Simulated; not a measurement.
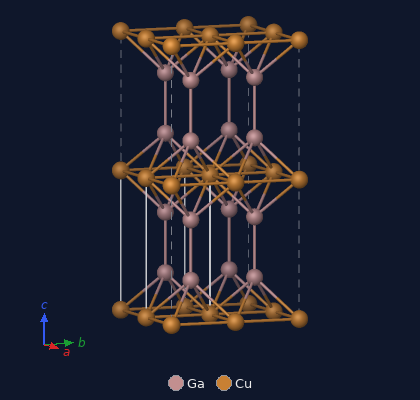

Ga₂Cu, space group P4/mmm (No. 123), a = 2.860 Å, b = 2.860 Å, c = 5.845 Å, α = 90.00°, β = 90.00°, γ = 90.00°. Source: the end point of a relaxation with the program, DFT PBE, scalar-relativistic, plane waves, PAW. Forms under 0.4 % of the area are left out.

Estimate the growth shape by the BFDH rule (face distance proportional to 1/d, absences counted).

The forms computed, by share of the surface:

```tsv
form	faces	d (Å)	share of area (%)
{001}	2	5.845	50.5
{100}	4	2.860	49.5
```

The crystal is plate-like. Widths along a, b and c stand as 1.00 : 1.00 : 0.49.

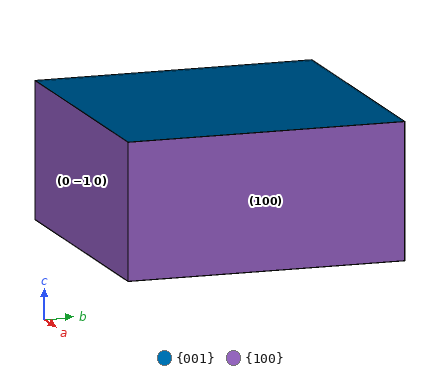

The computed shape, faces indexed. The rule is geometric and ignores bonding and growth conditions.

Run time: a run of the PBE cell relaxation behind this (3 atoms in its input) needed 37 s (wall time) on one thread of Intel Xeon Platinum 8488C (Sapphire Rapids), with a peak memory of 0.55 GiB. The host was shared with other jobs. The program was a development build.
